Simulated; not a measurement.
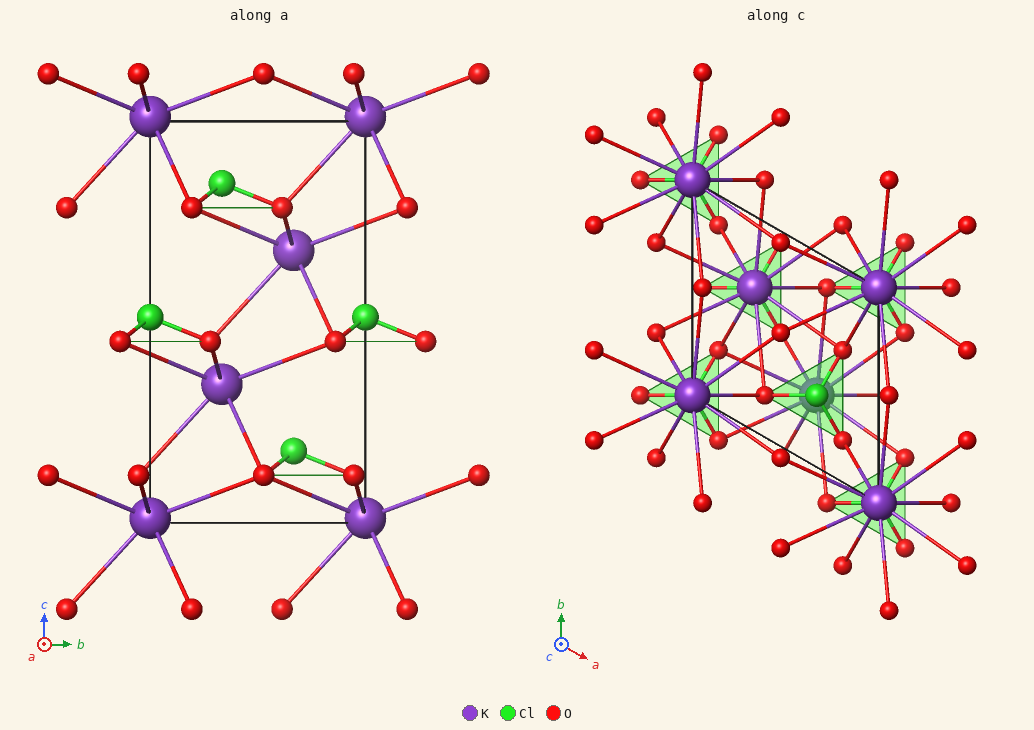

A polyhedral rendering, viewed along the a axis and along the c axis. Thin lines show the conventional unit cell, with boundary atoms drawn in all their periodic places. Some neighbours outside the box are added.

KClO3, space group R3m (No. 160), a = 5.81 Å, b = 5.81 Å, c = 9.38 Å, α = 90.00°, β = 90.00°, γ = 120.00°.

Run with an electronic-structure code, DFT r2SCAN, scalar-relativistic, plane waves, PAW and these settings: a cutoff energy of 500 eV, k-points about 0.24 Å⁻¹ apart, Gaussian smearing of 0.02 eV, no spin polarisation.

Question: How large a gap does the method give, if there is one?

Answer: An insulator at this level, with a gap of 5.65 eV, direct.

Its origin is a structure as deposited in the Crystallography Open Database. Earlier steps of the study may have refined or changed the cell and positions. A calculation with the program used it as input.

Run time: the run behind this (5 atoms in its input, 3 SCF iterations) needed 14 s of wall time on one thread of Intel Xeon 6975P-C (Granite Rapids). The host was shared, and the program was a development build.
